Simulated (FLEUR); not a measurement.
**RbBr: 7 runs along one coordinate**

System: RbBr (Fm-3m, 2 atoms in the cell).
Method: Kohn-Sham DFT of a periodic cell, PBE, all-electron, no spin polarisation (FLEUR MaX-R8.1 (later development tree)).

The 7 runs differ only in the geometry, by an even scaling of the cell at fixed fractional positions. The structure derives from an entry of the Crystallography Open Database.

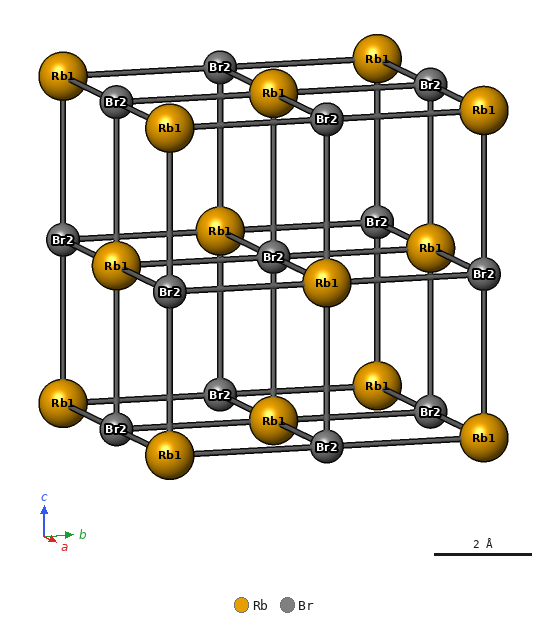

Figure 1. The structure of run 4 (ball-and-stick view of the cell 4 times as large as that of the calculation, set on its symmetry axes, seen slightly off an axis; atoms are numbered from 1 in the order of the input).

### Input of run 4
```
<?xml version="1.0" encoding="UTF-8" standalone="no"?>
<fleurInput fleurInputVersion="0.39">
   <comment>
      RbBr                                                                                                
   </comment>
   <calculationSetup>
      <cutoffs Kmax="4.1" Gmax="12.7" GmaxXC="12.7" numbands="0"/>
      <scfLoop itmax="60" minDistance="0.00001" maxIterBroyd="15" imix="Anderson" alpha="0.05" precondParam="0.0" spinf="2.0" sdNocoIR="T"/>
      <coreElectrons ctail="T" frcor="F" kcrel="0" coretail_lmax="0"/>
      <xcFunctional name="pbe" relativisticCorrections="F"/>
      <magnetism jspins="1"/>
      <soc l_soc="F" theta="0.0" phi="0.0" spav="F"/>
      <expertModes spex="0" secvar="F"/>
      <geometryOptimization l_f="T" forcealpha="1.0" forcemix="BFGS" epsdisp="0.0005" epsforce="0.0002"/>
      <ldaU l_linMix="F" mixParam="0.05" spinf="1.0"/>
   </calculationSetup>
   <cell>
      <bzIntegration valenceElectrons="26.0" mode="hist" fermiSmearingEnergy="0.00183747">
         <kPointListSelection listName="default-1"/>
         <!-- k-points included here -->
         <xi:include xmlns:xi="http://www.w3.org/2001/XInclude" href="kpts.xml"> </xi:include>
      </bzIntegration>
      <!-- symmetry operations included here -->
      <xi:include xmlns:xi="http://www.w3.org/2001/XInclude" href="sym.xml"> </xi:include>
      <bulkLattice scale="1.0">
         <bravaisMatrix>
            <row-1>    0.0000000000000000     6.4760914290041995     6.4760914290041995</row-1>
            <row-2>    6.4760914290041995     0.0000000000000000     6.4760914290041995</row-2>
            <row-3>    6.4760914290041995     6.4760914290041995     0.0000000000000000</row-3>
         </bravaisMatrix>
      </bulkLattice>
   </cell>
   <atomSpecies>
      <species name="Rubidium (Rb)" element="Rb" atomicNumber="37">
         <mtSphere radius="2.66" gridPoints="879" logIncrement="0.014"/>
         <atomicCutoffs lmax="11" lnonsphr="8"/>
         <electronConfig flipSpins="F">
            <coreConfig>(1s1/2) (2s1/2) (2p1/2) (2p3/2) (3s1/2) (3p1/2) (3p3/2) (3d3/2) (3d5/2)</coreConfig>
            <valenceConfig>(4s1/2) (4p1/2) (4p3/2) (5s1/2)</valenceConfig>
            <stateOccupation state="(5s1/2)" spinUp="0.500000" spinDown="0.500000"/>
         </electronConfig>
         <energyParameters s="5" p="4" d="4" f="4"/>
         <lo type="SCLO" l="0" n="4" eDeriv="0"/>
         <lo type="HELO" l="1" n="5" eDeriv="0"/>
         <lo type="HELO" l="1" n="5" eDeriv="1"/>
         <lo type="SCLO" l="2" n="4" eDeriv="2"/>
         <lo type="SCLO" l="3" n="4" eDeriv="2"/>
      </species>
      <species name="Bromine (Br)" element="Br" atomicNumber="35">
         <mtSphere radius="2.66" gridPoints="879" logIncrement="0.014"/>
         <atomicCutoffs lmax="11" lnonsphr="8"/>
         <electronConfig flipSpins="F">
            <coreConfig>(1s1/2) (2s1/2) (2p1/2) (2p3/2) (3s1/2) (3p1/2) (3p3/2)</coreConfig>
            <valenceConfig>(3d3/2) (3d5/2) (4s1/2) (4p1/2) (4p3/2)</valenceConfig>
            <stateOccupation state="(4p1/2)" spinUp="0.833333" spinDown="0.833333"/>
            <stateOccupation state="(4p3/2)" spinUp="1.666667" spinDown="1.666667"/>
         </electronConfig>
         <energyParameters s="4" p="4" d="4" f="4"/>
         <lo type="SCLO" l="2" n="3" eDeriv="0"/>
         <lo type="SCLO" l="2" n="3" eDeriv="1"/>
         <lo type="SCLO" l="0" n="4" eDeriv="2"/>
         <lo type="SCLO" l="1" n="4" eDeriv="2"/>
         <lo type="SCLO" l="3" n="4" eDeriv="2"/>
      </species>
   </atomSpecies>
   <atomGroups>
      <atomGroup species="Rubidium (Rb)">
         <relPos label="                   1">.0000000000 .0000000000 .0000000000</relPos>
         <force calculate="T" relaxXYZ="TTT"/>
      </atomGroup>
      <atomGroup species="Bromine (Br)">
         <relPos label="                   2">1.000/2.000 1.000/2.000 1.000/2.000</relPos>
         <force calculate="T" relaxXYZ="TTT"/>
      </atomGroup>
   </atomGroups>
   <output dos="F" band="F" slice="F">
      <checks vchk="F" cdinf="F"/>
      <bandDOS minEnergy="-.5*Htr" maxEnergy="0.5*Htr" sigma="0.015" storeEVData="T"/>
      <vacuumDOS vacdos="F" integ="F" star="F" nstars="0" locx1="0.0" locy1="0.0" locx2="0.0" locy2="0.0" nstm="0" tworkf="0.0"/>
      <unfoldingBand unfoldBand="F" supercellX="1" supercellY="1" supercellZ="1"/>
      <plotting iplot="0" polar="F">
         <plot TwoD="T" vec1="  1.0  0.0  0.0" vec2="  0.0  1.0  0.0" vec3="  0.0  0.0  1.0" zero="  0.0  0.0  0.0" file="plot"/>
      </plotting>
      <chargeDensitySlicing numkpt="0" minEigenval="0.0" maxEigenval="0.0" nnne="0" pallst="F"/>
      <specialOutput eonly="F"/>
      <moessbauerParams electricFieldGradient="T" isomerShift="T" coreHyperfine="T" valenceHyperfine="T"/>
      <magneticCircularDichroism mcd="F" energyLo="-10.0" energyUp="0.0"/>
   </output>
  <!-- We include the file relax.xml here to enable relaxations (see documentation) -->
  <xi:include xmlns:xi="http://www.w3.org/2001/XInclude" href="relax.xml"> <xi:fallback/> </xi:include>
</fleurInput>
```

Command:
```bash
inpgen -f crystal.txt -profile fastHighL; fleur_MPI
```

Run 2 has the same physical settings and fractional positions; its lattice vectors (Å) are:
```
   0.000000    3.380684    3.380684
   3.380684    0.000000    3.380684
   3.380684    3.380684    0.000000
```

### Results, with one run withheld

```csv
run,volume per atom (Å³),"free energy per atom, from the lowest run given (meV)",gap on the mesh (eV)
1,37.833,31.78,4.53
2,38.638,?,?
3,39.443,14.19,4.42
4,40.248,8.32,4.37
5,41.053,4.11,4.32
6,41.858,1.39,4.27
7,42.663,0.00,4.22
```

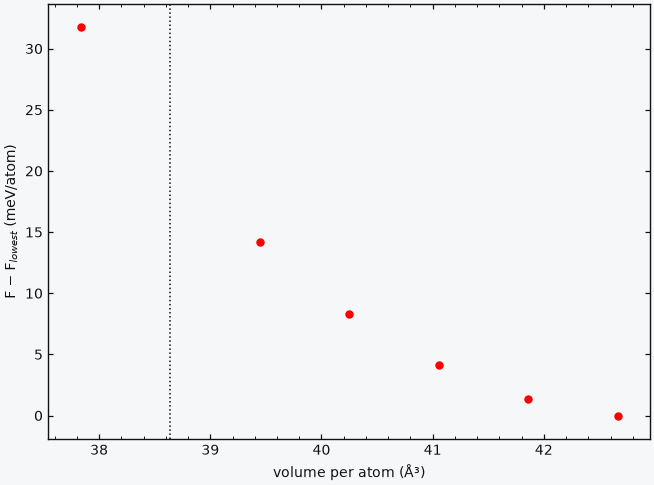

Figure 2. Free energy per atom of the runs given; the dotted line marks run 2.

What should run 2 give?

A cubic polynomial in V^(−2/3) (the Birch–Murnaghan form), fitted to the 6 runs given, misses them by under 0.01 meV per atom. With x = V^(−2/3) − 0.08484 Å⁻², it reads F = 7.0168 + 4055.5 x + 5.7798e+05 x² + 3.62e+06 x³ (meV per atom). At run 2 it gives 21.94 meV per atom, and the run itself gives 21.94. The fit has no minimum inside this range. The gap on the mesh goes, without turning, from 4.53 eV in run 1 to 4.22 eV in run 7; run 2 has 4.47 eV. These are gaps of this functional on this mesh, which can miss the band edges; they aren't the measured gap.

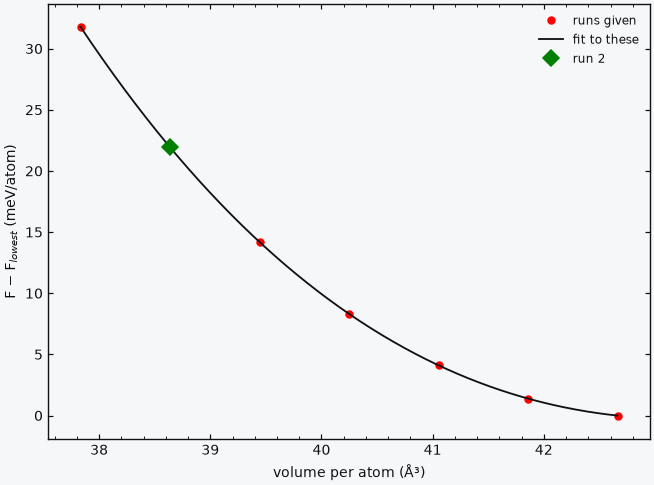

Figure 3. The fit and the withheld run.

### Output (run 2)
```
Welcome to FLEUR        (www.flapw.de)
      MaX-Release 8.1          (www.max-centre.eu)

 ========== k-point set info ==========
 Selected k-point list: default-1
 k-point list type: mesh
 7 x 7 x 7
 Number of k points: 20

 ------------Calculation Setup---------------------------
 Number of MPI-tasks      :            1
 Number of PE/node        :            1
 Number of OMP-threads    :            1
 Most efficient MPI parallelization for:
           1           2           4           5          10          20
 Additional eigenvalue parallelization possible
 Number of basis functions:          690
 Approximate size of matrices (H+S) per k-point:         0.007 GB
 --------------------------------------------------------

 Iteration:     1   Distance:       3.15046202 me/bohr^3

 Iteration:     2   Distance:       2.82600405 me/bohr^3

 Iteration:     3   Distance:       1.36833624 me/bohr^3

 Iteration:     4   Distance:       0.66528071 me/bohr^3

 Iteration:     5   Distance:       0.61205464 me/bohr^3

 Iteration:     6   Distance:       0.11029514 me/bohr^3

 Iteration:     7   Distance:       0.06683278 me/bohr^3

 Iteration:     8   Distance:       0.01071681 me/bohr^3

 Iteration:     9   Distance:       0.00750785 me/bohr^3

 Iteration:    10   Distance:       0.00501217 me/bohr^3

 Iteration:    11   Distance:       0.00047929 me/bohr^3

 Iteration:    12   Distance:       0.00051347 me/bohr^3

 Iteration:    13   Distance:       0.00010827 me/bohr^3

 Iteration:    14   Distance:       0.00004250 me/bohr^3

 Iteration:    15   Distance:       0.00001560 me/bohr^3

 Iteration:    16   Distance:       0.00001455 me/bohr^3

 Iteration:    17   Distance:       0.00000716 me/bohr^3

 ********************************************************************
 Run finished successfully
 Stop message:
   all done
 ********************************************************************
```

Wall time of the runs with 2 atoms in the input: PBE equation of state (6 runs), 61 to 69 s each; PBE single point, 89 s. They ran on one thread of Arm Neoverse V2. This isn't a like-for-like benchmark. The hosts were shared with other jobs.
